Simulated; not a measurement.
NaInSe2: several calculations on one system

**1. Relaxation**

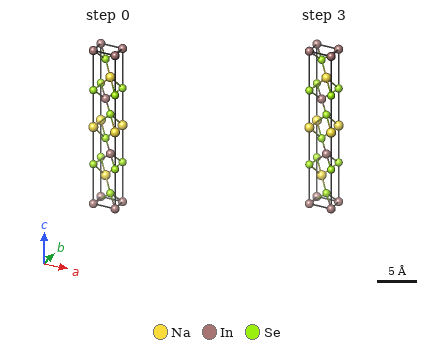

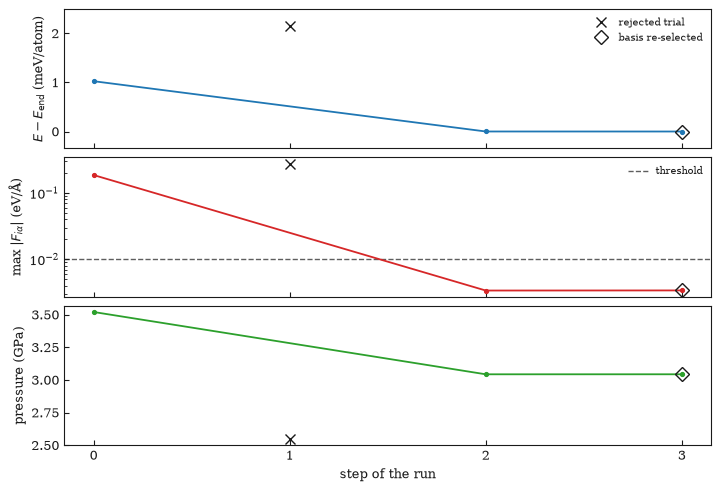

First and last geometry of a relaxation of solid NaInSe$_{2}$ (set up in R-3m), with the history of the run. The picture is a ball-and-stick view of the conventional cell (3 times the calculation's cell), seen slightly off an axis. Lengths and directions refer to the drawn axes.

Case: volume × 0.94, shape and atoms relaxed.

All numbers below come from DFT r2SCAN, scalar-relativistic, plane waves, PAW. Settings: plane-wave cutoff 500 eV; k-point mesh 9 × 9 × 9; occupations gaussian; smearing width 0.02 eV; no spin polarisation; cell relaxed at fixed volume; force threshold 0.01 eV/Å; at most 30 steps.

What do the curves and the structures tell?

It converged. The largest moves relative to the cell, 0.022 Å, are those of Se atoms. Na and In stay in place. The drawn cell changes at constant volume: a = b 3.923 → 3.933 Å (+0.2 %), c 20.376 → 20.275 Å (−0.5 %). Near-neighbour distances that change, for instance: Na–Se 2.937 → 2.922 Å, In–Se 2.732 → 2.744 Å. The space group stays R-3m (No. 166). Over 1 accepted move (3 points after the start) the energy falls by 1.0 meV per atom. The largest force component goes from 0.19 to 0.0034 eV/Å. Pressure: 3.52 GPa at the start and 3.04 GPa at the end. The line search rejected the trial step at point 1 of the run, counted from 0. The SCF was repeated once at an unchanged geometry on a basis and grid sized afresh for the cell, which shifted the energy by less than 0.05 meV per atom at most.

**2. Relaxation**

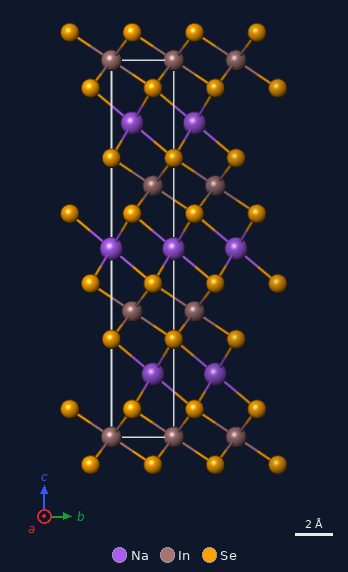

Starting structure of solid NaInSe2 (set up in R-3m). A ball-and-stick model of the conventional cell (3 times the calculation's cell), repeated 1 × 2 × 1 with one cell outlined, seen along the a axis. Lengths and directions refer to the drawn axes.

Case: volume × 0.97, shape and atoms relaxed.

Level of theory: DFT r2SCAN, scalar-relativistic, plane waves, PAW.

The input:
```yaml
crystal:
  lattice:
    - [1.977857004, 1.1419162736, 6.8935757774]
    - [-1.977857004, 1.1419162736, 6.8935757774]
    - [0.0, -2.2838325473, 6.8935757774]
  atoms:
    - { symbol: Na, position: [0.5, 0.5, 0.5] }
    - { symbol: In, position: [0.0, 0.0, 0.0] }
    - { symbol: Se, position: [0.2594521297, 0.2594521297, 0.2594521297] }
    - { symbol: Se, position: [0.7405478703, 0.7405478703, 0.7405478703] }
basis:
  ecutwfc: 500
kpoints:
  mp_grid: { grid: [9, 9, 9] }
hamiltonian:
  xc: r2scan
scf:
  occupations: { method: gaussian, width: 0.02 }
output:
  forces: true
  stress: true
  eigenvalues: true
  write_density: true
  write_potential: true
  elf: true
  volumetric_format: npy
relax:
  adjacent_minimum: "off"
  f_tol: 0.01
  max_steps: 30
  cell: { stress_tol: 0.1, fix: [volume] }
```

Run as
```bash
dft run input.yaml --threads 1 --pin off --max-ram 2560MiB --backend cpu --events-out ev --progress --plain --runs-dir out
```

Where does the relaxation end?

The largest moves relative to the cell, 0.022 Å, are those of Se3 and Se4. Se4 goes along +c. In and Na stay in place. The drawn cell changes at constant volume: a = b 3.956 → 3.964 Å (+0.2 %), c 20.681 → 20.590 Å (−0.4 %). Some distances before and after: Na1–Se3 2.983 → 2.968 Å, In2–Se3 2.748 → 2.760 Å. The space group stays R-3m (No. 166). After 1 accepted move (3 points after the start) the energy has fallen by 4.0 meV per cell of the calculation. Largest force component: 0.18 eV/Å at the start, 0.0026 eV/Å at the end. The pressure goes from 1.84 to 1.39 GPa. The line search rejected the trial step at point 1 of the run, counted from 0. The SCF was repeated once at an unchanged geometry on a basis and grid sized afresh for the cell, which shifted the energy by less than 0.05 meV per cell of the calculation at most. The run took of the order of 70 core-seconds on a shared host.

History of the run:

```tsv
step	E − E(0), meV/atom	largest force component, eV/Å	pressure, GPa	note
0	0.00	0.1791	1.84	
1	0.80	0.2422	0.96	rejected
2	-0.99	0.0026	1.39	
3	-0.99	0.0026	1.39	same geometry, new basis
```

**3. A change**

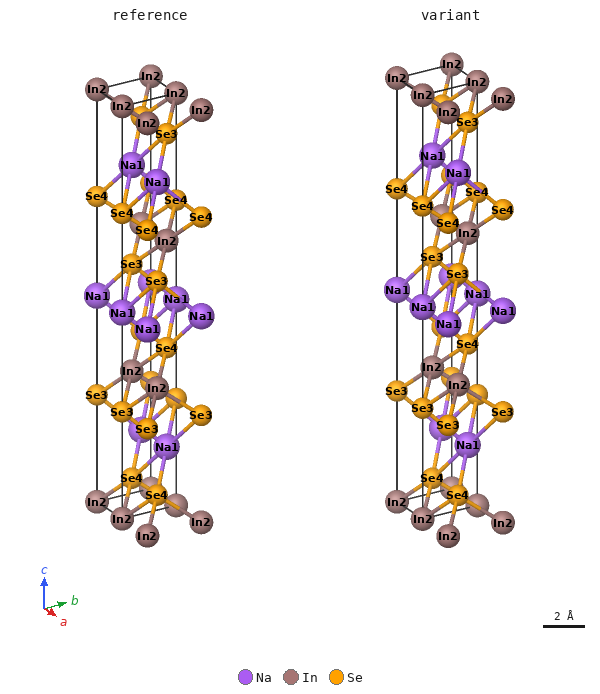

Left: a crystal of NaInSe$_{2}$ (set up in R-3m). Right: the same structure after one change, at the same scale. Style: ball-and-stick. Shown: the conventional cell (3 times the calculation's cell), repeated 2 × 1 × 1 with one cell outlined, slightly off an axis. Lengths and directions refer to the drawn axes.

Computed with an electronic-structure code, DFT r2SCAN, scalar-relativistic, plane waves, PAW. Set-up: plane-wave cutoff 500 eV; k-point mesh 9 × 9 × 9; occupations gaussian; smearing width 0.02 eV; no spin polarisation.

Which change leads from the left to the right?

The volume is changed by +6.0 %. The cell's shape and the atoms are relaxed at that volume.

How do the computed properties respond?

Energy change: +10.3 meV per atom. Pressure: 0.0 GPa before, −2.2 GPa after. Cell: a = b 3.996 → 4.058 Å (+1.5 %), c 20.892 → 21.475 Å (+2.8 %). Volume +6.0 %. The largest moves relative to the cell, 0.043 Å, are those of Se3 and Se4. Se3 goes along +c. In and Na stay in place. Near-neighbour distances before and after: Na–Se 3.013 → 3.104 Å, In–Se 2.776 → 2.805 Å. The space group stays R-3m (No. 166).
